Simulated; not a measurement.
System: rocksalt LiBr, space group Fm-3m (No. 225), 2 atoms in the primitive cell; cubic a = 5.489 Å. Run without spin-orbit coupling: PBE, built-in PAW set, 8×8×8 k mesh, 420 eV cutoff, Fermi-Dirac smearing of 0.03 eV. Run with it: PBE, built-in PAW set, 8×8×8 k mesh, 420 eV cutoff, Fermi-Dirac smearing of 0.03 eV. Neither carries moments.

Without spin-orbit coupling the direct gap is 4.97 eV at Γ.

What does spin-orbit coupling change near the gap?

Answer. The threefold valence top at Γ (six states with spin) splits into a fourfold level on top and a twofold one 0.55 eV below it, the split-off level. The vertical gap goes from 4.97 to 4.79 eV at Γ. A third of the splitting is 0.18 eV, which accounts for the change at Γ: the fourfold level rises by about that much. The smallest gap over all k points computed narrows from 4.97 eV (valence top at Γ, conduction bottom at Γ) to 4.79 eV.

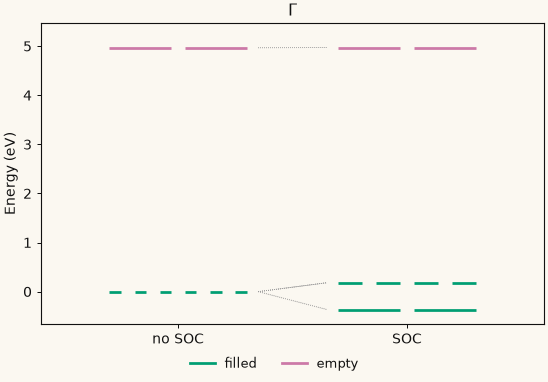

Levels at Γ, each bar one state with spin counted. Zero is the valence top without spin-orbit coupling, and the two sets are aligned on the mean of the six top valence states at Γ.

LDA, GGA and most meta-GGA functionals understate gaps.

Time and hardware: of two timed runs behind this (inputs of 2 atoms), the shorter took 6.8 s of wall time and the longer 7.8 s, on one thread (processor not recorded). The program was a development build.
